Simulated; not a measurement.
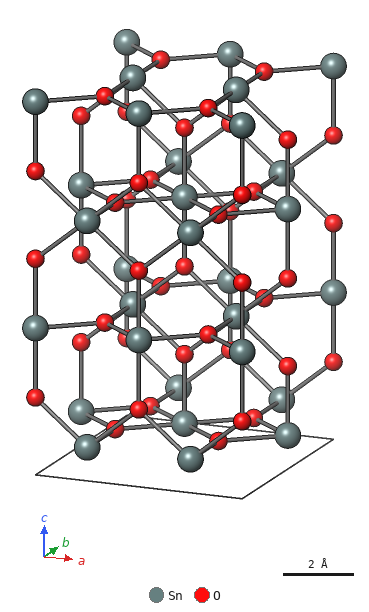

The starting point is a (1 1 0) slab of SnO2 as cut from the relaxed bulk. The picture is a ball-and-stick view of the 2 × 1 repeat of the cell, outlined in the plane, without the vacuum, seen slightly off an axis.

The calculation used DFT PBEsol, scalar-relativistic, plane waves, PAW. Set-up: plane-wave cutoff 420 eV; occupations gaussian; no spin polarisation. The k-mesh is chosen for each cell (6×6×8, 8×4×1). Smearing widths differ between the runs.

Change: The atoms of the slab are relaxed at the bulk's in-plane cell.

The input:
```yaml
crystal:
  lattice:
    - [3.2120684225, 0.0, 0.0]
    - [0.0, 6.7443405568, 0.0]
    - [0.0, 0.0, 25.1165108352]
  atoms:
    - { symbol: Sn, position: [0.0, 0.5, 0.2986083556] }
    - { symbol: Sn, position: [0.5, 0.0, 0.2986083556] }
    - { symbol: O, position: [0.5, 0.306276504, 0.2986083556] }
    - { symbol: O, position: [0.5, 0.693723496, 0.2986083556] }
    - { symbol: O, position: [0.0, 0.0, 0.3506274135] }
    - { symbol: O, position: [0.0, 0.5, 0.380850394] }
    - { symbol: Sn, position: [0.0, 0.0, 0.4328694519] }
    - { symbol: Sn, position: [0.5, 0.5, 0.4328694519] }
    - { symbol: O, position: [0.5, 0.806276504, 0.4328694519] }
    - { symbol: O, position: [0.5, 0.193723496, 0.4328694519] }
    - { symbol: O, position: [0.0, 0.5, 0.4848885098] }
    - { symbol: O, position: [0.0, 0.0, 0.5151114902] }
    - { symbol: Sn, position: [0.0, 0.5, 0.5671305481] }
    - { symbol: Sn, position: [0.5, 0.0, 0.5671305481] }
    - { symbol: O, position: [0.5, 0.306276504, 0.5671305481] }
    - { symbol: O, position: [0.5, 0.693723496, 0.5671305481] }
    - { symbol: O, position: [0.0, 0.0, 0.619149606] }
    - { symbol: O, position: [0.0, 0.5, 0.6493725865] }
    - { symbol: Sn, position: [0.0, 0.0, 0.7013916444] }
    - { symbol: Sn, position: [0.5, 0.5, 0.7013916444] }
    - { symbol: O, position: [0.5, 0.806276504, 0.7013916444] }
    - { symbol: O, position: [0.5, 0.193723496, 0.7013916444] }
basis:
  ecutwfc: 420
kpoints:
  mp_grid: { grid: [8, 4, 1] }
hamiltonian:
  xc: pbesol
scf:
  occupations: { method: gaussian, width: 0.05 }
output:
  forces: true
  eigenvalues: true
  write_density: true
  write_potential: true
  elf: true
  volumetric_format: npy
relax:
  adjacent_minimum: "off"
  f_tol: 0.02
  max_steps: 60
efield:
  axis: 3
  dipole_correction: true
  ramp_width: 0.04
```

Command:
```bash
dft run input.yaml --threads 2 --pin off --max-ram 5120MiB --backend cpu --events-out ev --progress --plain --runs-dir out
```

Predict the response.

The slab isn't stoichiometric; relaxing it gains 0.352 J/m². The top spacing, between the Sn2O2 and O planes, goes from 1.31 to 1.18 Å (−9.6 %), the bottom one (Sn2O2 to O) from 1.31 to 1.18 Å (−9.6 %). The top plane rumples by 0.55 Å. The lattice vectors keep their values. The largest moves relative to the structure's centre, 0.31 Å, are those of Sn2 and Sn20. Sn20 goes along the normal (+c). Largest moves by element: Sn 0.31 Å, O 0.19 Å. Near-neighbour distances before and after: O–Sn 2.069 → 1.987 to 2.153 Å.

The changed structure in the same view:

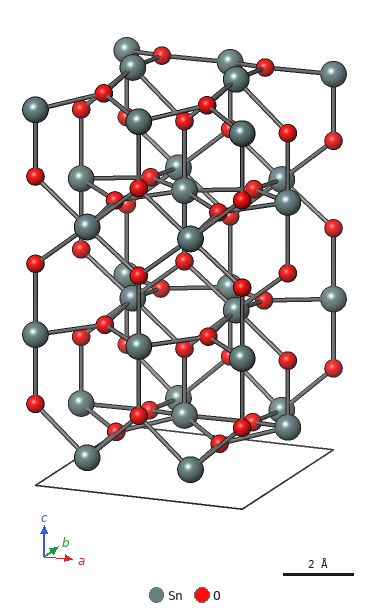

Wall times with 22 atoms in the input, where recorded: PBEsol single point, 24 s; PBEsol relaxation, 2.6 min. They ran on 2 threads of AMD EPYC 9R45 (Zen 5). This isn't a like-for-like benchmark. The hosts were shared with other jobs. The program was a development build.
